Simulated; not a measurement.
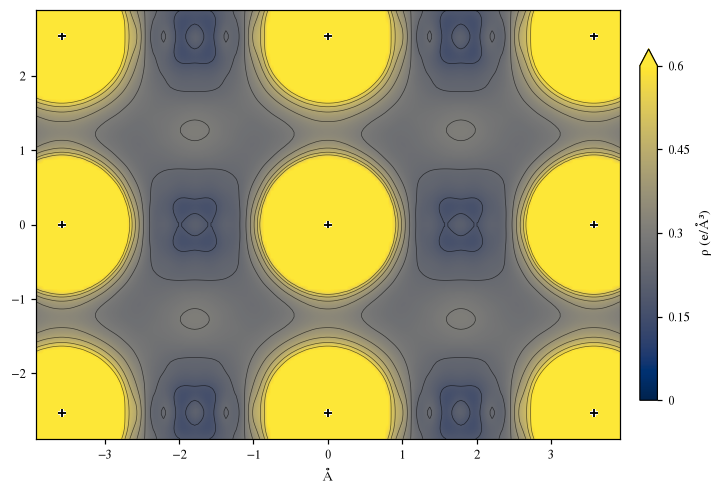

The valence pseudo-density on a plane through atoms (crosses mark nuclei in the plane).

The calculation used DFT PBE, scalar-relativistic, plane waves, PAW.

Candidates:
A. Ni3Ge, a = 3.58 Å, b = 3.58 Å, c = 3.58 Å, α = 90.00°, β = 90.00°, γ = 90.00°. Space group Pm-3m; a cell that goes back to a database of computed crystals (as listed there, or changed since), not necessarily the ambient phase; computed without spin polarisation.
B. Al17FeN18 (cell charge −1, with a compensating background) (cell with a defect), a = 7.39 Å, b = 7.39 Å, c = 7.39 Å, α = 78.93°, β = 78.93°, γ = 78.93°. Spin-polarised.

Question: Which candidate gave the map?

Answer: Candidate A: Ni3Ge on the (110) plane of the conventional cell, which holds Ni and Ge. Ni–Ge (2.53 Å): ρ is about 0.34 e/Å³ halfway.

Wall times: PBE cell relaxation (4 atoms), 36 s on one thread of Arm Neoverse V1; PBE relaxation (36 atoms), 3.2 min on 4 threads of AMD EPYC 9R45 (Zen 5). Each time covers all that its run computed. The hosts were shared with other jobs. The program was a development build.
